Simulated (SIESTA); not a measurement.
# A series of single points on NaI

System: NaI (Fm-3m, 2 atoms in the cell).
Method: Kohn-Sham DFT of a periodic cell, PBEsol, PseudoDojo 0.4 standard, converted to PSML, no spin polarisation (SIESTA 5.4.2).

The 7 runs differ only in the geometry, by an even scaling of the cell at fixed fractional positions. The structure derives from an entry of the Crystallography Open Database.

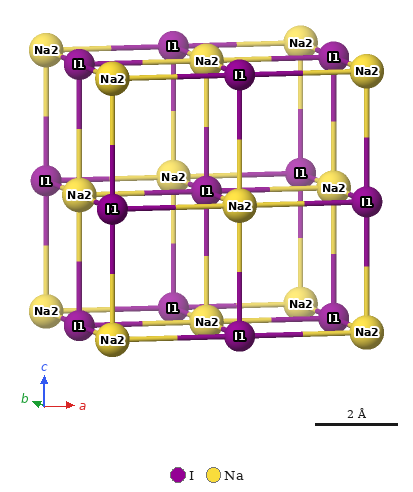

Figure 1. The structure of run 4 (ball-and-stick view of the cell 4 times as large as that of the calculation, set on its symmetry axes, seen slightly off an axis; atoms are numbered from 1 in the order of the input). An atom can appear more than once, as a periodic image.

### Input of run 4
```
SystemName                      NaI
SystemLabel                     NaI
NumberOfSpecies                 2
NumberOfAtoms                   2
%block ChemicalSpeciesLabel
  1  53 I
  2  11 Na
%endblock ChemicalSpeciesLabel

LatticeConstant                 1.0 Ang
%block LatticeVectors
     0.0000000000     3.2364000000     3.2364000000
     3.2364000000     0.0000000000     3.2364000000
     3.2364000000     3.2364000000     0.0000000000
%endblock LatticeVectors
AtomicCoordinatesFormat         Fractional
%block AtomicCoordinatesAndAtomicSpecies
     0.5000000000     0.5000000000     0.5000000000  1  I
     0.0000000000     0.0000000000     0.0000000000  2  Na
%endblock AtomicCoordinatesAndAtomicSpecies

%block kgrid.MonkhorstPack
    7   0   0  0.0
    0   7   0  0.0
    0   0   7  0.0
%endblock kgrid.MonkhorstPack
XC.Functional                   GGA
XC.Authors                      PBEsol
PAO.BasisSize                   DZP
PAO.EnergyShift                 0.003 Ry
Mesh.Cutoff                     800 Ry
OccupationFunction              FD
ElectronicTemperature           0.05 eV
MaxSCFIterations                120
SCF.MustConverge                false
SCF.Mixer.Method                Pulay
SCF.Mixer.Weight                0.25
SCF.Mixer.History               8
SCF.DM.Tolerance                5.0e-05
SCF.H.Tolerance                 1.0e-03 eV
WriteForces                     true
Charge.Mulliken                 end
%block PAO.Basis
  Na 4
  n=2 0 2
    2.925 0.000
  n=3 0 2
    9.500 0.000
  n=2 1 2
    3.442 0.000
  n=3 1 1
    9.500
%endblock PAO.Basis
```

Command:
```bash
siesta < NaI.fdf > NaI.out 2>&1
```

Run 5 differs from it as follows:
```diff
-     0.0000000000     3.2364000000     3.2364000000
-     3.2364000000     0.0000000000     3.2364000000
-     3.2364000000     3.2364000000     0.0000000000
+     0.0000000000     3.2578337372     3.2578337372
+     3.2578337372     0.0000000000     3.2578337372
+     3.2578337372     3.2578337372     0.0000000000
```

### Results, with one run withheld

```csv
run,volume per atom (Å³),"free energy per atom, from the lowest run given (meV)",pressure (GPa),gap on the mesh (eV)
1,31.865,3.04,0.77,3.82
2,32.543,0.68,0.35,3.76
3,33.221,0.00,−0.02,3.70
4,33.899,0.81,−0.35,3.64
5,34.577,?,?,?
6,35.255,6.61,−0.92,3.54
7,35.933,11.04,−1.17,3.50
```

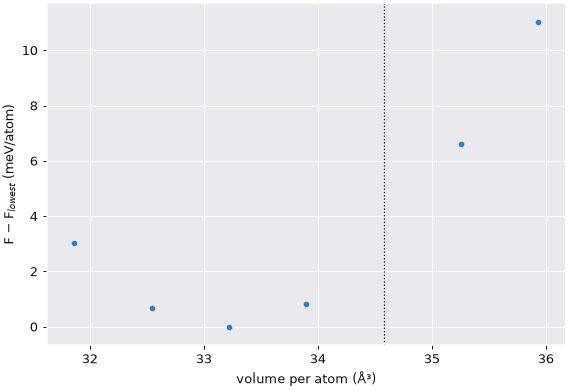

Figure 2. Free energy per atom of the runs given; the dotted line marks run 5.

What should run 5 give?

A cubic polynomial in V^(−2/3) (the Birch–Murnaghan form), fitted to the 6 runs given, misses them by at most 0.06 meV per atom. With x = V^(−2/3) − 0.09578 Å⁻², it reads F = 0.52496 − 980.44 x + 4.3834e+05 x² + 2.5129e+06 x³ (meV per atom). At run 5 it gives 3.11 meV per atom, and the run itself gives 3.26. The slope of the fit gives a pressure −dF/dV of −0.68 GPa there, and the run prints −0.65 GPa. The fit has its minimum at 33.159 Å³ per atom, where V d²F/dV² gives 18 GPa: the bulk modulus at this level, since symmetry fixes the shape and the positions. The gap on the mesh goes, without turning, from 3.82 eV in run 1 to 3.50 eV in run 7; run 5 has 3.59 eV. These are gaps of this functional on this mesh, which can miss the band edges; they aren't the measured gap.

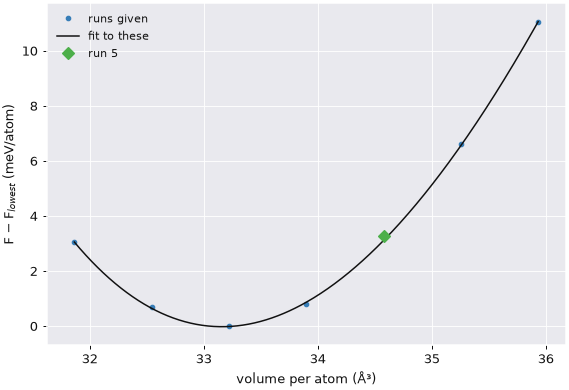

Figure 3. The fit and the withheld run.

### Some lines of the output (run 5)
```
[...]
outcell: Cell volume (Ang**3)        :     69.1539
stepf: Fermi-Dirac step function
siesta: Etot    =     -1596.298454
siesta: FreeEng =     -1596.298454
        iscf     Eharris(eV)        E_KS(eV)     FreeEng(eV)     dDmax    Ef(eV) dHmax(eV)
siesta: E_KS(eV) =            -1596.3387
siesta: E_KS - E_eggbox =     -1596.3387
siesta: Etot    =     -1596.338742
siesta: FreeEng =     -1596.338742
siesta:         Fermi =      -4.539160
siesta: Cell volume =         69.153911 Ang**3
    Orbital volume contribution        =           2.365349 eV
```

Notes: Points of doubt noted for this run: mulliken charges of long orbitals. With a small basis of atomic orbitals these values can differ much from converged plane-wave results.

Timing: 7 timed runs behind this (PBEsol single point; inputs of 2 atoms) took 20 to 26 s of wall time each (median 22 s), on one thread of Arm Neoverse V1. The hosts were shared with other jobs.
